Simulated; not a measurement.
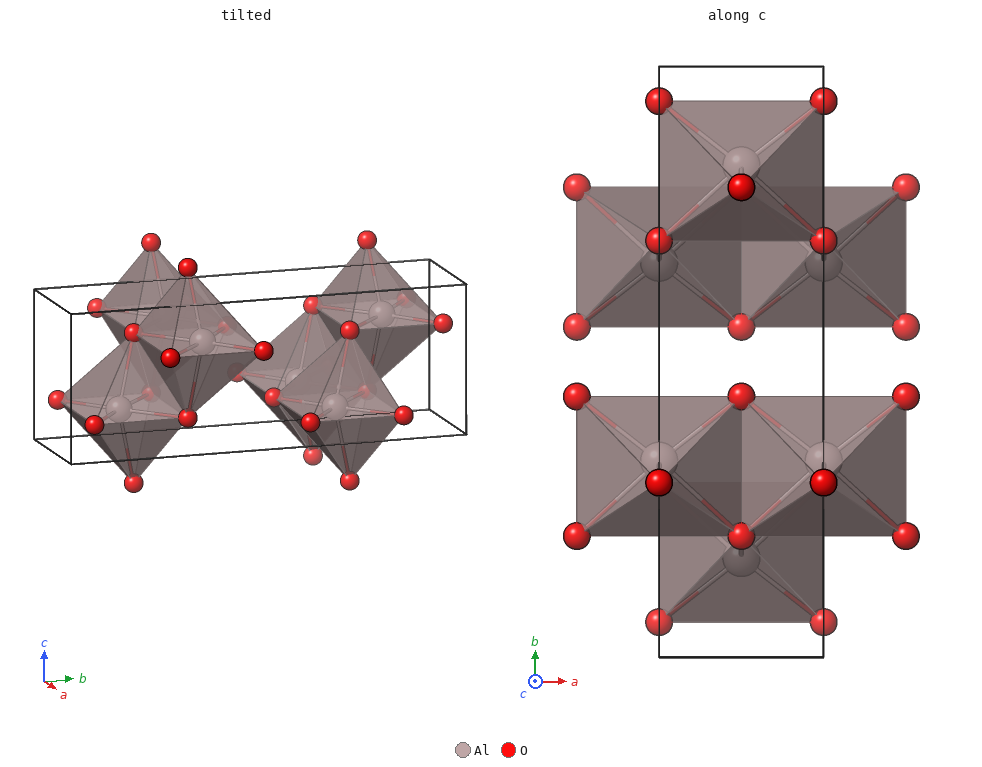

Drawn in the polyhedral manner and seen slightly off an axis and along the c axis. One conventional unit cell is framed, with atoms on its boundary repeated. Some neighbours outside the box are added. Cell: a = 2.96 Å, b = 10.61 Å, c = 3.93 Å, α = 90.00°, β = 90.00°, γ = 90.00°.

It goes back to a structure listed in the Materials Project. The cell was then strained or its atoms displaced on purpose. It went into a calculation with the program.

Describe the arrangement of the atoms.

Answer. Its composition is AlO2. Space group: Cmcm (No. 63). Lattice: base-centred orthorhombic. The cell comprises 4 formula units: 4 Al, 8 O. The polyhedra are AlO6 octahedra; they share corners and edges. The neighbours of Al are six O in a distorted octahedral arrangement at about 1.9 to 2.0 Å. O takes two kinds of site: 4c with four Al at about 2.0 Å; 4c with two Al in a bent arrangement at about 1.9 Å. The contacts within bonding distance build AlO2 layers parallel to (010).

Setup: unnamed code, DFT PBE+D3(BJ), scalar-relativistic, plane waves, PAW; wavefunction cutoff 420 eV, k-points about 0.14 Å⁻¹ apart, Gaussian smearing of 0.15 eV, collinear spins.

Which atoms carry magnetic moments in this run, and how do they order?

Answer. The state reached is ferromagnetic. Sizes: O 0.7 μB; net moment 1.9 μB in the run's cell of 6 atoms.

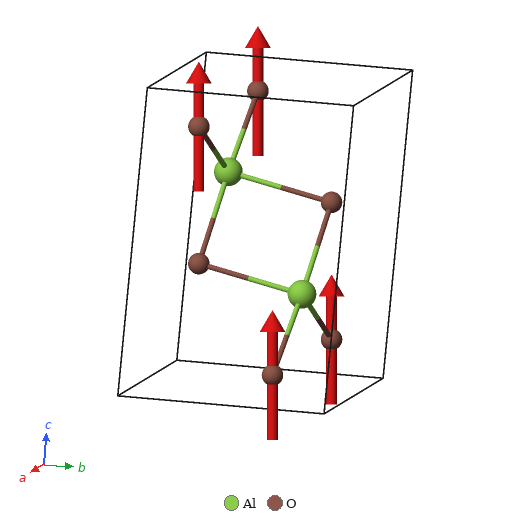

Site moments above 0.25 μB as arrows, small induced ones on non-metal atoms left out (red along the largest or up, blue against, purple across). The run's cell of 6 atoms is drawn in a reduced setting, so axes and origin can differ from the first picture.

How large a gap does the method give, if there is one?

Answer. No gap: in this calculation bands cross the Fermi level.

Do the forces and the stress vanish for this geometry?

Answer. No. The largest force is 0.56 eV/Å, on Al. The pressure is -11.8 GPa, so the cell would contract. The stress isn't hydrostatic: its largest component is 21.3 GPa in size.

Run time: the PBE+D3(BJ) single point behind this (6 atoms in its input) took 47 s on 2 threads of Intel Xeon 6975P-C (Granite Rapids), with a peak memory of 1.2 GiB. Command: `dft run input.yaml --threads 2 --pin off --max-ram 5120MiB --backend cpu --events-out ev --progress --plain --runs-dir out`. The host was shared, and the program was a development build.
